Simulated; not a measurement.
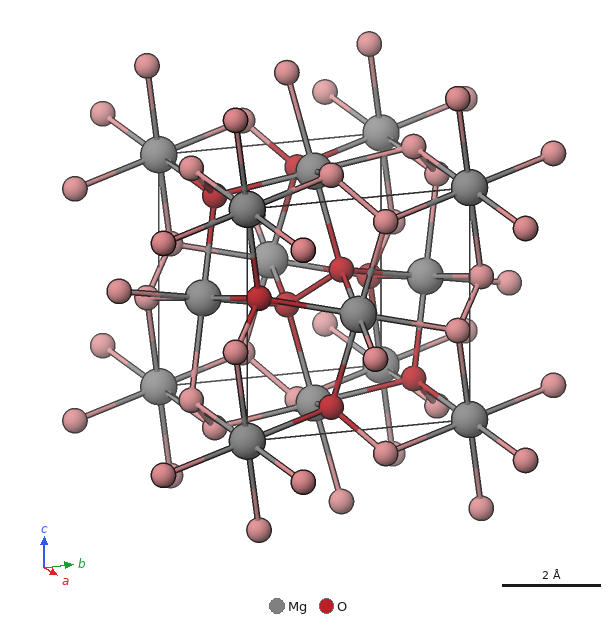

Shown here is a ball-and-stick view of the crystal, taken slightly off an axis. One conventional unit cell is outlined, and atoms on its boundary appear in each equivalent place. The first bonded neighbours in the surrounding cells are also shown, in fainter colours.

MgO$_{2}$, space group Pa-3 (No. 205), a = 4.93 Å, b = 4.93 Å, c = 4.93 Å, α = 90.00°, β = 90.00°, γ = 90.00°.

Method used: DFT r2SCAN, scalar-relativistic, plane waves, PAW. It ran with wavefunction cutoff 500 eV, the zone sampled with 6×6×6 points, Gaussian smearing of 0.02 eV, no spin polarisation.

What does the calculation say: metal or gapped?

An insulator at this level, with a gap of 4.51 eV on the k-mesh (the true edges may lie between mesh points, so the gap can be somewhat smaller).

It goes back to a structure listed in the Materials Project. The cell was then strained or its atoms displaced on purpose. The atoms were relaxed in a fixed cell with DFT r2SCAN, scalar-relativistic, plane waves, PAW.

At this level of theory the run's own cell isn't at rest (stretched, at -7 GPa), so its distances can differ from those at equilibrium, the more so the softer the solid.

A run of the r2SCAN relaxation behind this (12 atoms in its input) took 36 s of wall time on 4 threads of Intel Xeon at 2.5 GHz (Skylake/Cascade Lake), with a peak memory of 0.75 GiB. Launch command: `dft run input.yaml --threads 4 --pin off --max-ram 10240MiB --backend cpu --events-out ev --progress --plain --runs-dir out`. The host was shared with other jobs. The program was a development build.
